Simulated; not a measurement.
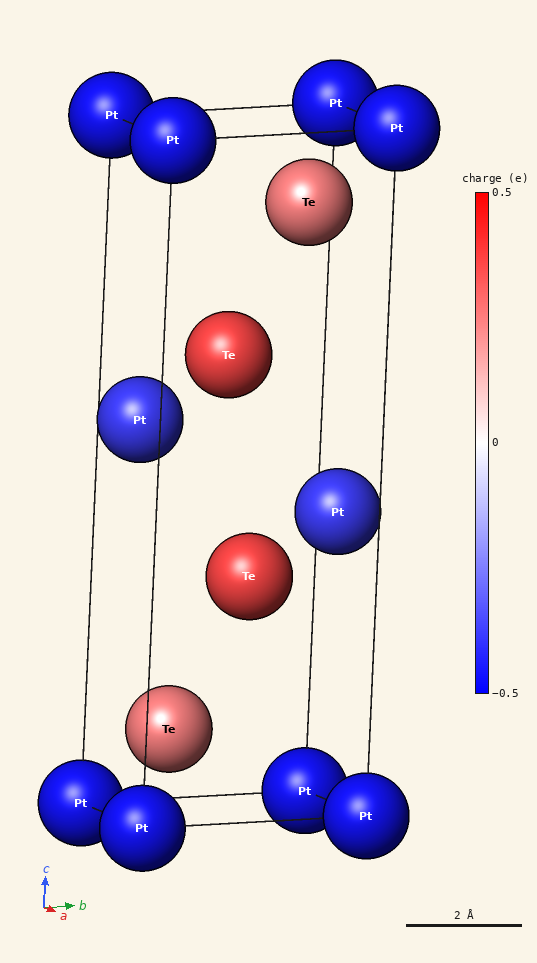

Crystal structure, spheres-only style, seen slightly off an axis. The lines enclose the cell (the run's own, in a reduced setting); boundary atoms appear with their images. The atoms of this Te4Pt3 cell are coloured by their Bader charge.

The numbers come from DFT PBE, scalar-relativistic, plane waves, PAW, using E_cut = 420 eV, k-points about 0.15 Å⁻¹ apart, Gaussian smearing of 0.1 eV, no spin polarisation.

> Summarise the charge transfer.

Most positive: Te; most negative: Pt. Charges: about Te +0.2 to +0.4 e; Pt -0.5 to -0.4 e.

It goes back to a structure as deposited in the Crystallography Open Database. Earlier steps of the study may have refined or changed the cell and positions. It was run through an electronic-structure code as a DFT input.

Timing: the PBE single point behind this (7 atoms in its input) took 7.3 min of wall time on one thread of Intel Xeon Platinum 8259CL (Skylake/Cascade Lake), with a peak memory of 2 GiB. The host was shared, so the time is rough. The program was a development build.
